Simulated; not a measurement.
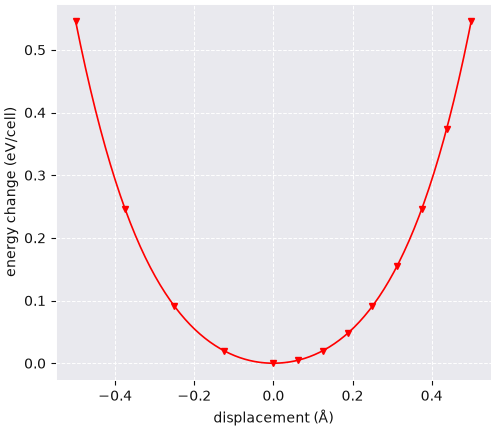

The picture above shows the energy change against displacement for MgSe, space group Fm-3m (No. 225).

Starting cell:
```
CELL_PARAMETERS angstrom
0.00000 2.72550 2.72550
2.72550 0.00000 2.72550
2.72550 2.72550 0.00000
ATOMIC_POSITIONS crystal
Mg 0.00000 0.00000 0.00000
Se 0.50000 0.50000 0.50000
```

Calculation: all atoms of one element of a crystal moved along a line, all else fixed, by plane-wave density functional theory with PAW datasets, free energies less that of the undisturbed cell; scalar-relativistic. Level: r2SCAN, no spin polarisation.

wave cutoff 500 eV; k mesh 8×8×8; occupations Gaussian; smearing width 0.05 eV; k shift (0, 0, 0) (mesh steps); start as given; moved element Se; direction (0, 0, −1) (Cartesian unit vector).

The points at displacement −0.375, −0.125, 0.25 and 0.5 follow from computed ones by symmetry.

> Is the given structure stable along this path?

Yes: the energy rises on both sides of the starting structure, which is therefore a minimum along this path.

> What does the calculation give for the harmonic force constant k (E = k x²/2 near the start)?

2.45 eV/Å².

Limits of the calculation: reference crystal is not relaxed.

Run times: 9 of the runs behind this (r2SCAN single point; inputs of 2 atoms) took 4.3 to 12 s of wall time each (median 8.7 s), on one thread of Arm Neoverse V1. Launch command: `dft run input.yaml --threads 1 --pin off --max-ram 2560MiB --backend cpu --events-out ev --progress --plain --runs-dir out`. The hosts were shared, and the program was a development build.
